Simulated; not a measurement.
**Two runs on W₂N₃**

System: W₂N₃ (P6₃/mmc, 10 atoms in the cell).
Method of run 1: DFT PBEsol, scalar-relativistic, plane waves, PAW, no spin polarisation.

The structure derives from a Materials Project entry. Text and figures count atoms from 1; the logs count them from 0 in places.

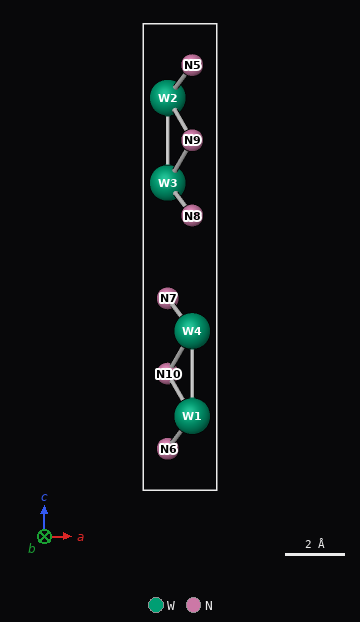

The structure (ball-and-stick view of the cell of the calculation, set on other vectors, along the b axis; atoms are numbered from 1 in the order of the input). An atom can appear more than once, as a periodic image. Near neighbours in the periodic cell (some may lie outside the picture): W has 6 N at 2.00 to 2.21 Å and 7 W at 2.88 to 2.90 Å; N has 3 W at 2.00 Å; N has 6 W at 2.21 Å.

## The input, run 1
```yaml
crystal:
  lattice:
    - [-2.8846614871, 0.0, 0.0]
    - [-1.4423307436, -2.4981901292, 0.0]
    - [0.0, 0.0, 15.8943952211]
  atoms:
    - { symbol: W, position: [0.6666666667, 0.6666666667, 0.1587098493] }
    - { symbol: W, position: [0.3333333333, 0.3333333333, 0.8412901507] }
    - { symbol: W, position: [0.3333333333, 0.3333333333, 0.6587098493] }
    - { symbol: W, position: [0.6666666667, 0.6666666667, 0.3412901507] }
    - { symbol: "N", position: [0.6666666667, 0.6666666667, 0.9111815275] }
    - { symbol: "N", position: [0.3333333333, 0.3333333333, 0.0888184725] }
    - { symbol: "N", position: [0.3333333333, 0.3333333333, 0.4111815275] }
    - { symbol: "N", position: [0.6666666667, 0.6666666667, 0.5888184725] }
    - { symbol: "N", position: [0.6666666667, 0.6666666667, 0.75] }
    - { symbol: "N", position: [0.3333333333, 0.3333333333, 0.25] }
basis:
  ecutwfc: 420
kpoints:
  mp_grid: { grid: [15, 15, 3] }
hamiltonian:
  xc: pbesol
scf:
  occupations: { method: gaussian, width: 0.15 }
output:
  forces: true
  stress: true
  eigenvalues: true
  write_density: true
  write_potential: true
  elf: true
  volumetric_format: npy
```

Command:
```bash
dft run input.yaml --threads 2 --pin off --max-ram 5120MiB --backend cpu --events-out ev --progress --plain --runs-dir out
```

Hardware: 2 threads of Intel Xeon (Sapphire Rapids), 192 GiB of memory available, shared host.

## Output, shortened to warnings, some set-up lines, iterations and results (run 1)
```
Basis set: ecut = 420 eV, 2237 PW (Γ), exchange–correlation on 40×40×216 points (8 copies of the dense FFT grid, shifted against one another)
Symmetry: 24 space group operations
k-points: 54 of 675
Initial density: superposition of atomic densities (neutral atoms: chi_scale 0, normalization atom), corrected by the library's trained network
[...]
SCF iter   1: F=—  HF=-43299.671306 eV  |F-HF|=—  |Δ(HF+E_count)|=         —  Δρ=1.66e-2  dr2=2.92e-1  ethr=1.77e-3  ⟨swp⟩=7.1  Hψ=12389  notcnv=0
SCF iter   2: F=—  HF=-43299.661349 eV  |F-HF|=—  |Δ(HF+E_count)|=   9.96e-3  Δρ=1.44e-2  dr2=2.85e-1  ethr=3.40e-4  ⟨swp⟩=2.2  Hψ=5234  notcnv=0  defer=102
SCF iter   3: F=—  HF=-43299.607092 eV  |F-HF|=—  |Δ(HF+E_count)|=   5.43e-2  Δρ=2.56e-3  dr2=6.97e-3  ethr=3.32e-4  ⟨swp⟩=2.0  Hψ=4596  notcnv=0  defer=102
SCF iter   4: F=—  HF=-43299.606412 eV  |F-HF|=—  |Δ(HF+E_count)|=   6.80e-4  Δρ=4.71e-4  dr2=2.64e-4  ethr=8.10e-6  ⟨swp⟩=2.0  Hψ=4547  notcnv=0  defer=71
SCF iter   5: F=—  HF=-43299.606437 eV  |F-HF|=—  |Δ(HF+E_count)|=   2.47e-5  Δρ=1.17e-4  dr2=8.44e-6  ethr=3.07e-7  ⟨swp⟩=2.0  Hψ=4146  notcnv=0  defer=71
SCF iter   6: F=—  HF=-43299.606431 eV  |F-HF|=—  |Δ(HF+E_count)|=   5.24e-6  Δρ=3.02e-5  dr2=7.90e-7  ethr=9.81e-9  ⟨swp⟩=2.0  Hψ=4236  notcnv=0  defer=67
SCF iter   7: F=-43299.606432 eV  HF=-43299.606432 eV  |F-HF|=2.71e-8  |Δ(HF+E_count)|=   3.13e-7  Δρ=6.37e-6  dr2=4.35e-8  ethr=1.16e-10  ⟨swp⟩=20.2  Hψ=25990  notcnv=0
SCF 1 converged in 7 iterations: F = -43299.606432 eV  dr2 = 4.35e-8
SCF converged after 7 iterations
Free energy (F): -43299.606432 eV
Harris-Foulkes:  -43299.606432 eV  (|F-HF|=2.71e-8)
Internal energy: -43299.561185 eV  (E = F + TS)
E sigma→0 (E₀):  -43299.583808 eV
Entropy (-TS):   -0.045246 eV (-4.525 meV/atom)
Fermi energy:    15.024841 eV
--- Per-component energies (eV) ---
  E_band       = -607.048764
  E_kinetic    = 2583.027043
  E_local      = -6517.156765  (includes V_loc(G=0)·N_el)
  E_nonlocal   = 283.554097
  E_hartree    = 2536.660698
  E_xc         = -1417.755167
  E_vxc        = -1409.899183  (∫ρ·V_xc dr)
  E_paw        = -34475.915738  (= ΣΔE_a)
  E_vpaw       = -619.896816  (= ΣTr[D̂ρ^β])
  E_aug_tail   = 0.000219  (compensation charges beyond the density's cutoff)
  E_ewald      = -6293.031334
  E_core_change = 1.055762  (= ΣΔE_core)
  E_smearing   = -0.045246  (= −TS)
  E_closure    = 0.000000  (closes the sum)
  Σ components = -43299.606432   (vs F -43299.606432, Δ=0.00e0)
--- Forces (eV/Å), atoms counted from 1 ---
  atom   1  W      0.00000000    -0.00000000    -0.01011959
  atom   2  W     -0.00000000     0.00000000     0.01011959
  atom   3  W     -0.00000000     0.00000000    -0.01011959
  atom   4  W      0.00000000    -0.00000000     0.01011959
  atom   5  N     -0.00000000     0.00000000    -0.00405491
  atom   6  N      0.00000000    -0.00000000     0.00405491
  atom   7  N      0.00000000    -0.00000000    -0.00405491
  atom   8  N     -0.00000000     0.00000000     0.00405491
  atom   9  N     -0.00000000     0.00000000     0.00000000
  atom  10  N      0.00000000     0.00000000     0.00000000
  max |Σ_I F_I| component: 2.06e-16 eV/Å
--- Stress (GPa, compression-positive) ---
       -0.002480       0.000000       0.000000
        0.000000      -0.002480       0.000000
        0.000000       0.000000      -0.002678
  P = ⅓ Tr σ = -0.0025 GPa (-0.025 kbar)
```

The input of run 2 differs as follows (lines with − go, lines with + come):
```diff
-  xc: pbesol
+  xc: lda
+  mixing: { algorithm: msr1, beta: 0.5, ndim: 2 }
-  write_density: true
-  write_potential: true
-  elf: true
-  volumetric_format: npy
+accuracy: high
```

How does run 2 compare with run 1?

The total energies belong to different methods, so their difference says nothing on which is more stable or more accurate. The pressure goes from 0.00 to −5.85 GPa. The largest force goes from 0.010 to 0.379 eV/Å. The functional changes from PBEsol to LDA. The SCF takes 14 iterations against 7.

## Output, shortened to warnings, some set-up lines, iterations and results (run 2)
```
Basis set: ecut = 420 eV, 2237 PW (Γ)
Symmetry: 24 space group operations
k-points: 54 of 675
Initial density: superposition of atomic densities (neutral atoms: chi_scale 0, normalization atom), corrected by the library's trained network
[...]
SCF iter   1: F=—  HF=-42765.258069 eV  |F-HF|=—  |Δ(HF+E_count)|=         —  Δρ=1.57e-2  dr2=2.88e-1  ethr=1.77e-3  ⟨swp⟩=7.1  Hψ=12224  notcnv=0
SCF iter   2: F=—  HF=-42765.194753 eV  |F-HF|=—  |Δ(HF+E_count)|=   6.33e-2  Δρ=6.89e-3  dr2=3.45e-2  ethr=3.35e-4  ⟨swp⟩=2.0  Hψ=4283  notcnv=0  defer=25
SCF iter   3: F=—  HF=-42765.188396 eV  |F-HF|=—  |Δ(HF+E_count)|=   6.36e-3  Δρ=3.15e-3  dr2=8.38e-3  ethr=4.01e-5  ⟨swp⟩=2.1  Hψ=3895  notcnv=0  defer=25
SCF iter   4: F=—  HF=-42765.187208 eV  |F-HF|=—  |Δ(HF+E_count)|=   1.19e-3  Δρ=1.23e-3  dr2=2.17e-3  ethr=9.74e-6  ⟨swp⟩=2.0  Hψ=4184  notcnv=0  defer=25
SCF iter   5: F=—  HF=-42765.186945 eV  |F-HF|=—  |Δ(HF+E_count)|=   2.62e-4  Δρ=5.74e-4  dr2=3.49e-4  ethr=2.53e-6  ⟨swp⟩=2.0  Hψ=4199  notcnv=0  defer=25
[... 5 lines ...]
SCF iter  11: F=—  HF=-42765.186888 eV  |F-HF|=—  |Δ(HF+E_count)|=   1.72e-9  Δρ=4.16e-6  dr2=1.94e-8  ethr=9.98e-11  ⟨swp⟩=2.1  Hψ=3420  notcnv=0
SCF iter  12: F=—  HF=-42765.186888 eV  |F-HF|=—  |Δ(HF+E_count)|=   2.79e-9  Δρ=2.17e-6  dr2=6.67e-9  ethr=2.25e-11  ⟨swp⟩=2.0  Hψ=4219  notcnv=0
SCF iter  13: F=—  HF=-42765.186888 eV  |F-HF|=—  |Δ(HF+E_count)|=   1.25e-9  Δρ=5.05e-7  dr2=2.73e-10  ethr=7.76e-12  ⟨swp⟩=2.0  Hψ=4156  notcnv=0
SCF iter  14: F=-42765.186888 eV  HF=-42765.186888 eV  |F-HF|=2.18e-11  |Δ(HF+E_count)|=  7.28e-12  Δρ=1.93e-7  dr2=3.63e-11  ethr=1.00e-12  ⟨swp⟩=5.6  Hψ=10080  notcnv=0
SCF 1 converged in 14 iterations: F = -42765.186888 eV  dr2 = 3.63e-11
SCF converged after 14 iterations
Free energy (F): -42765.186888 eV
Harris-Foulkes:  -42765.186888 eV  (|F-HF|=2.18e-11)
Internal energy: -42765.139899 eV  (E = F + TS)
E sigma→0 (E₀):  -42765.163394 eV
Entropy (-TS):   -0.046989 eV (-4.699 meV/atom)
Fermi energy:    14.804224 eV
--- Per-component energies (eV) ---
  E_band       = -623.544910
  E_kinetic    = 2583.391225
  E_local      = -6538.919670  (includes V_loc(G=0)·N_el)
  E_nonlocal   = 303.523289
  E_hartree    = 2538.033866
  E_xc         = -1416.120635
  E_vxc        = -1410.298882  (∫ρ·V_xc dr)
  E_paw        = -33943.629728  (= ΣΔE_a)
  E_vpaw       = -637.308776  (= ΣTr[D̂ρ^β])
  E_aug_tail   = 0.000211  (compensation charges beyond the density's cutoff)
  E_ewald      = -6293.031334
  E_core_change = 1.612876  (= ΣΔE_core)
  E_smearing   = -0.046989  (= −TS)
  E_closure    = 0.000000  (closes the sum)
  Σ components = -42765.186888   (vs F -42765.186888, Δ=0.00e0)
--- Forces (eV/Å), atoms counted from 1 ---
  atom   1  W      0.00000000    -0.00000000    -0.13179999
  atom   2  W     -0.00000000     0.00000000     0.13179999
  atom   3  W     -0.00000000     0.00000000    -0.13179999
  atom   4  W      0.00000000    -0.00000000     0.13179999
  atom   5  N     -0.00000000     0.00000000    -0.37941235
  atom   6  N     -0.00000000    -0.00000000     0.37941235
  atom   7  N      0.00000000    -0.00000000    -0.37941235
  atom   8  N     -0.00000000     0.00000000     0.37941235
  atom   9  N     -0.00000000     0.00000000     0.00000000
  atom  10  N      0.00000000    -0.00000000     0.00000000
  max |Σ_I F_I| component: 2.22e-16 eV/Å
--- Stress (GPa, compression-positive) ---
       -5.651071       0.000000       0.000000
        0.000000      -5.651071       0.000000
        0.000000       0.000000      -6.246532
  P = ⅓ Tr σ = -5.8496 GPa (-58.496 kbar)
```

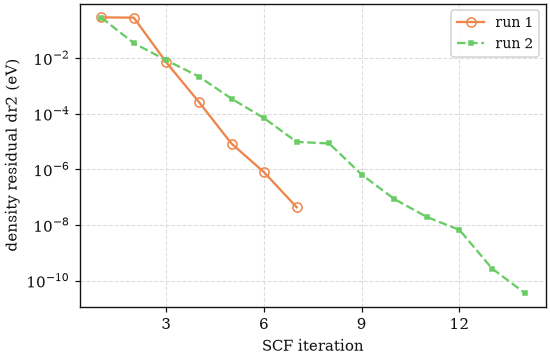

Convergence of the two runs: density residual dr2 against the SCF iteration. Run 1 takes 7 iterations in all, and run 2 takes 14.

## The two runs side by side

```tsv
quantity	run 1	run 2
outcome	converged	converged
free energy per atom (eV)	−4329.9606	−4276.5187
energy per atom, smearing taken to zero (eV)	−4329.9584	−4276.5163
gap on the mesh (eV)	0.00	0.00
pressure (GPa)	0.00	−5.85
largest force (eV/Å)	0.010	0.379
SCF iterations	7	14
irreducible k-points	54	54
plane waves at Γ	2237	2237
wall time (shared host)	13 s	16 s
```

For both runs: Spin–orbit coupling is left out, which matters for W. For run 2: The cell is under a tension of 5.8 GPa at this level, so it is not at its volume of zero pressure.
